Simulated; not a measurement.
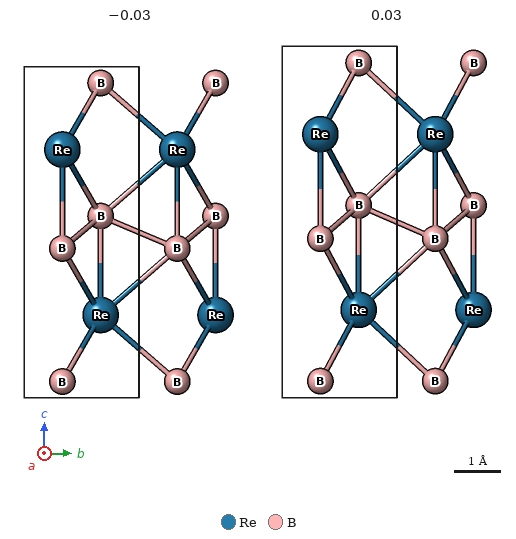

Solid ReB2 (set up in P6_3/mmc), under strain along c alone (the other axes held, atoms relaxed), with energies (extrapolated to zero smearing) counted from the relaxed crystal, which is the row at zero. The picture shows the first and the last member. The picture is a ball-and-stick view of the cell of the calculation, repeated 1 × 2 × 1 with one cell outlined, seen along the a axis.

Computed with an electronic-structure code: DFT r2SCAN, scalar-relativistic, plane waves, PAW. Set-up: plane-wave cutoff 500 eV; k-point mesh 12 × 12 × 6; occupations gaussian; smearing width 0.1 eV; no spin polarisation; atoms relaxed in a fixed cell; force threshold 0.008 eV/Å.

| strain | energy (meV/atom) | a (Å) | c (Å) |
| --- | --- | --- | --- |
| −0.03 | 29.28 | 2.902 | 7.240 |
| −0.02 | ? | ? | ? |
| −0.01 | 3.10 | 2.902 | 7.390 |
| 0.0 | 0.00 | 2.902 | 7.464 |
| 0.01 | 3.01 | 2.902 | 7.539 |
| 0.02 | 11.70 | 2.902 | 7.614 |
| 0.03 | 25.63 | 2.902 | 7.688 |

Question: Estimate the missing row from the others, and compare with the calculation.

Answer: A parabola through three neighbouring rows (−0.03, −0.01, 0.0) gives, with Lagrange weights, (0.3333)(29.28) + (1.0000)(3.10) + (−0.3333)(0.00) = 12.86 meV/atom. The calculation gives 12.73 meV/atom (a = 2.902 Å, c = 7.315 Å). The estimate is 0.13 meV/atom too high. From the first member to the last: B–Re 2.164 → 2.285 Å, B–Re 2.219 → 2.288 Å, B–B 1.819 → 1.826 Å.

The whole series:

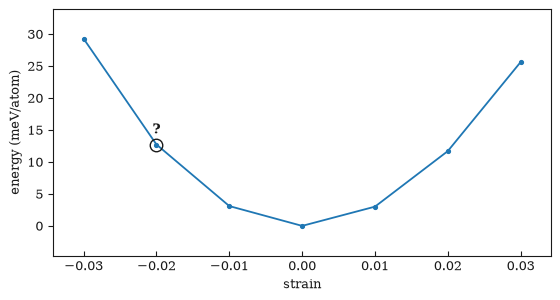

Whether another phase lies lower wasn't checked.

Wall-clock times with 6 atoms in the input, where recorded: r2SCAN single point, 11 s on one thread of Intel Xeon Platinum 8259CL (Skylake/Cascade Lake); r2SCAN relaxation (6 runs), 67 to 74 s each on one thread of Arm Neoverse N1. Launch command: `dft run input.yaml --threads 1 --pin off --max-ram 2560MiB --backend cpu --events-out ev --progress --plain --runs-dir out`. The times give a sense of scale, and aren't a controlled comparison. The hosts were shared with other jobs. The program was a development build.
